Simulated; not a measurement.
## Single-point calculation, with input and output: Mg$_{24}$O$_{23}$ (part 3 of 3)

Mg$_{24}$O$_{23}$ (defect cell, 47 atoms in the cell); DFT PBE, scalar-relativistic, plane waves, PAW, spin-polarised; cutoff 420 eV, 2×2×2 k-mesh, Gaussian smearing of 0.05 eV, collinear spins. The structure derives from a Materials Project entry.

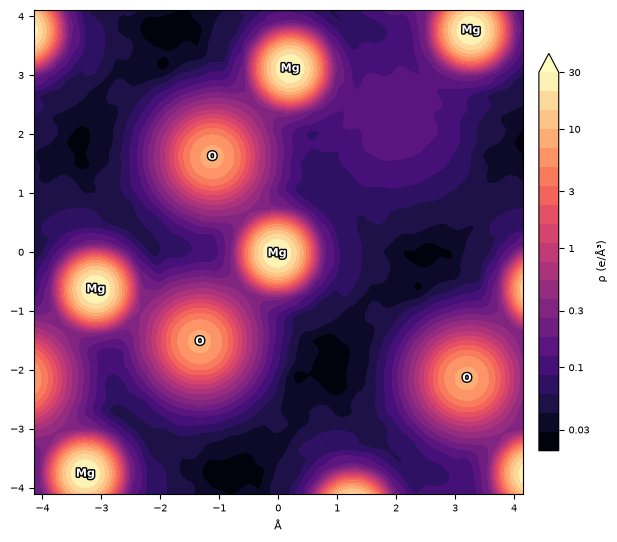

*Valence pseudo-density on the (001) plane of the calculation cell.*

The section cuts through Mg and O sites. Mg–O (1.99 Å): ρ is about 0.44 e/Å³ halfway. Away from the nuclei the density in this plane falls to 0.02 e/Å³ at its lowest. The plotted fields are those of the smooth pseudo-waves, so they aren't physical inside the PAW spheres.

### Key numbers

```json
{"quantity": "outcome", "value": "converged"}
{"quantity": "electrons treated", "value": "378"}
{"quantity": "free energy", "value": "−59284.8424 eV"}
{"quantity": "Fermi energy", "value": "8.110 eV"}
{"quantity": "gap on the k-point mesh", "value": "2.01 eV"}
{"quantity": "net moment of the cell", "value": "0.00 μB"}
{"quantity": "integrated absolute moment", "value": "0.00 μB"}
{"quantity": "largest force (length of the vector)", "value": "0.017 eV/Å"}
{"quantity": "wall time", "value": "3 min (CPU time 12 min)"}
{"quantity": "peak memory", "value": "3.2 GiB"}
```

The program warns: starting moments were lost or changed.

Hardware: 4 threads of Arm Neoverse V2. The host was shared, and the program was a development build.
